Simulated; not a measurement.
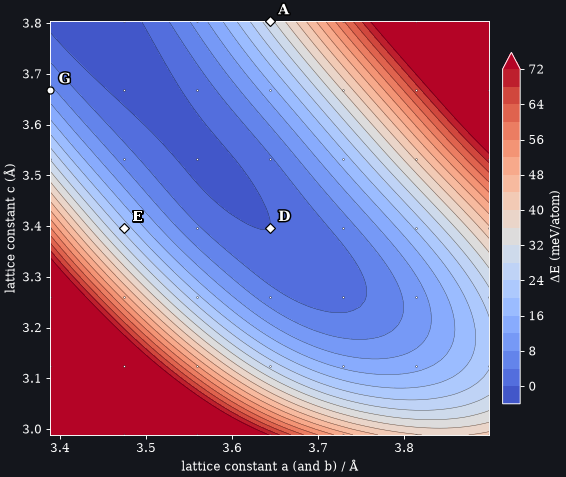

Mg (I4/mmm, No. 139; 1 atom in the cell). The energy is mapped over the lattice constants a and c of the conventional cell. The first coordinate is: lattice constant a (and b); the second: lattice constant c. Nothing is relaxed (symmetry fixes all fractional coordinates). The grid has 7 × 7 points. Points are written as (first, second). Energies: meV/atom, counted from the relaxed crystal. Level of theory: DFT PBEsol, scalar-relativistic, plane waves, PAW. Settings: cutoff 520 eV, k-mesh 18×18×18, gaussian smearing 0.15 eV, no spin polarisation.

In the figure: filled contours, dots at the grid points, one colour for all values above the top of the scale, lettered points. Between grid points the surface is interpolated.

Is G the lowest point of the computed grid?

No. G lies 11 meV/atom above the lowest grid point, which is at (3.474 Å, 3.804 Å).

Rank the lettered points by energy, lowest first.

D (0 meV/atom), G (9 meV/atom), E (23 meV/atom), A (31 meV/atom).

The run behind this took 9.7 min (wall time) on one thread of Arm Neoverse N1. The command was `dft run input.yaml --threads 1 --pin off --max-ram 2048MiB --backend cpu --events-out ev --progress --plain --runs-dir out`. The host was shared, and the program was a development build.
